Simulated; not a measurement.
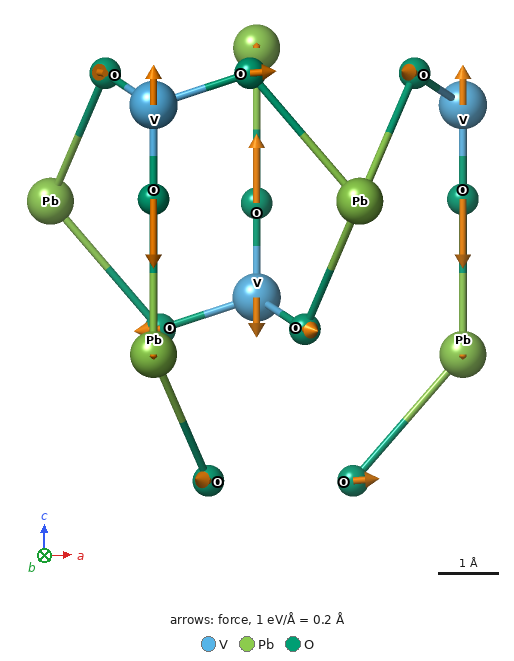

Starting geometry of crystalline V2Pb3O8 (set up in R-3m) with the computed forces as orange arrows. Style: ball-and-stick. Shown: the atoms within 5.0 Å of the atom that moves most (axes of the conventional cell (3 times the calculation's cell)), along the b axis. Lengths and directions refer to the drawn axes.

These are results of DFT, PBE, plane-wave PAW, default files, scalar-relativistic, not measurements. (plane-wave cutoff 420 eV; k-point mesh 5 × 5 × 5; occupations fermi dirac; smearing width 0.02 eV; no spin polarisation; atoms relaxed in a fixed cell; force threshold 0.02 eV/Å; at most 60 steps)

Is this structure relaxed? If not, where do the atoms go?

Answer. It isn't relaxed: the largest force vector, on O atoms, is 5.84 eV/Å. The final displacements follow the starting forces only in part (cosine between the two patterns 0.37). After 8 geometry steps the energy has fallen by 104 meV per atom. The largest force component goes from 5.8 to 0.005 eV/Å. The largest moves, 0.33 Å, are those of O atoms. By element the largest moves are O 0.33 Å, V 0.19 Å, Pb 0.05 Å. The cell stays as it was. Near-neighbour distances that change, for instance: O–Pb 2.601 → 2.318 Å, O–Pb 2.823 → 2.670 Å, O–V 1.577 → 1.713 Å, O–Pb 2.802 → 2.878 Å. The space group stays R-3m (No. 166). Cost: 2.2 min on 1 thread of Arm Neoverse V2, with other jobs on the host, peak memory 0.67 GiB.
